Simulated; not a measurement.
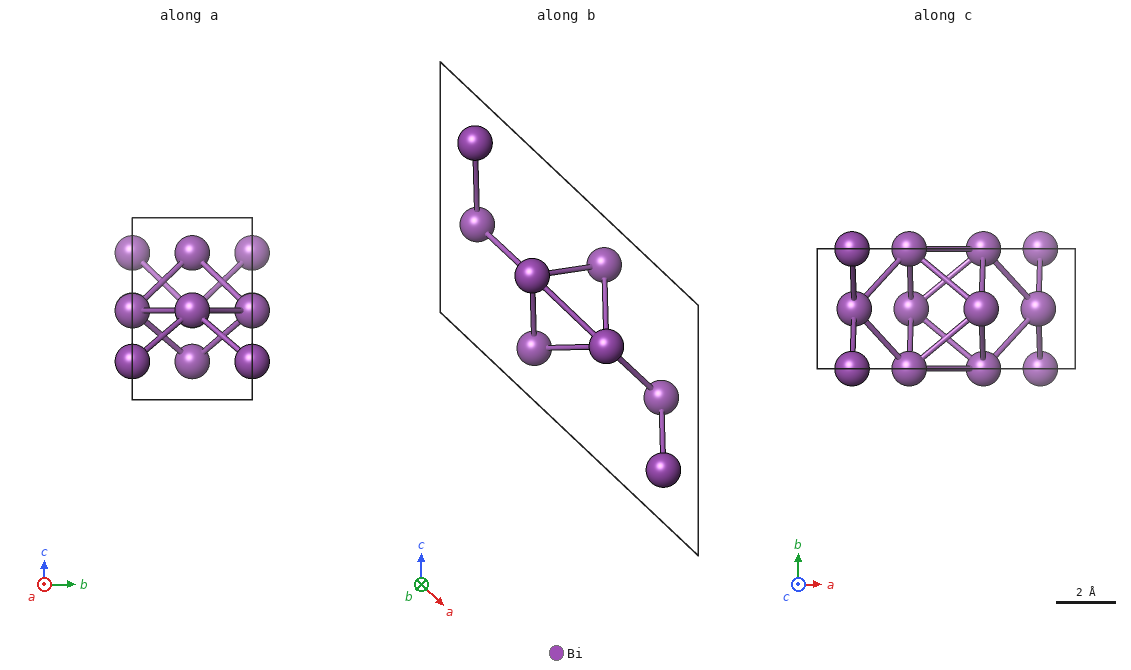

A ball-and-stick rendering, viewed along the a axis, along the b axis and along the c axis. The parallelepiped is the conventional unit cell.

Size of the cell: a = 12.079 Å, b = 4.074 Å, c = 8.515 Å, α = 90.00°, β = 133.34°, γ = 90.00°.

> How many atoms does the box hold, once sharing is allowed for?

8 (bismuth), counting shared atoms by their share.

> Which Bravais lattice does it have?

Base-centred monoclinic.

> What space-group symmetry does the structure have?

Cm (No. 8), with Bi on 2a, Bi on 2a, Bi on 2a and Bi on 2a.

> Describe the connectivity.

The bonds build a three-dimensional framework.

Origin of the cell: a structure listed in the Materials Project. The cell was then strained or its atoms displaced on purpose. It was set up as input for a calculation with the program.

Run time: the PBE single point behind this (4 atoms in its input) was stopped at its time limit after 4.2 min of wall time on one thread (processor not recorded). The program was a development build.
